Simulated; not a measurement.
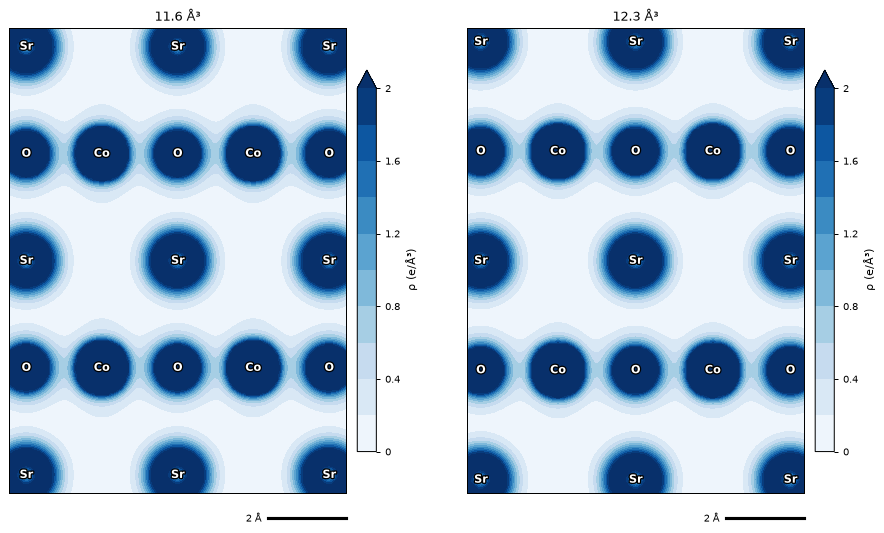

SrCoO3. The valence electron density of cells scaled evenly to different volumes (given per atom above each panel), on the (11̄0) plane of each (indices in the axes of the cell below), at one length scale and on one colour scale.

Spin-polarised.

These are results of DFT PBE, scalar-relativistic, plane waves, PAW, not measurements.

Core electrons are frozen (PAW), and the valence fields are smoothed inside the atomic spheres.

The largest cell:

```
Sr Co O
1.0
     3.95250    0.00000    0.00000
     0.00000    3.95250    0.00000
     0.00000    0.00000    3.95250
Sr Co O
1 1 3
Direct
  0.00000 0.00000 0.00000
  0.50000 0.50000 0.50000
  0.50000 0.50000 0.00000
  0.00000 0.50000 0.50000
  0.50000 0.00000 0.50000
```

| volume (Å³/atom) | Co–O contact in the plane (Å) | ρ at its midpoint (e/Å³) | pressure (GPa) | largest moment (μB) | 
| --- | --- | --- | --- | --- |
| 11.56 | 1.933 | 0.708 | −4.3 | 1.80 | 
| 11.90 | 1.952 | ? | ? | ? | 
| 12.35 | 1.976 | 0.645 | −11.5 | 1.93 | 

Estimate the missing row, and compare with the calculation.

Over the known rows ln ρ falls by 2.17 per Å of Co–O distance (the line through the two), which gives 0.679 e/Å³ at 1.952 Å; the calculation gives 0.680 e/Å³. For the pressure, a straight line in volume between the neighbouring rows gives −7.4 GPa; the calculation gives −7.8, lower because pressure rises ever faster on compression. For the largest moment, a straight line in volume between the neighbouring rows gives 1.86 μB; the calculation gives 1.84.

Run times: 3 timed runs behind this (PBE single point; inputs of 5 atoms) took 9.1 to 11 s of wall time each, on one thread of Intel Xeon 6975P-C (Granite Rapids). Launch command: `dft run input.yaml --threads 1 --pin off --max-ram 2560MiB --backend cpu --events-out ev --progress --plain --runs-dir out`. The hosts were shared, so the times are rough. The program was a development build.
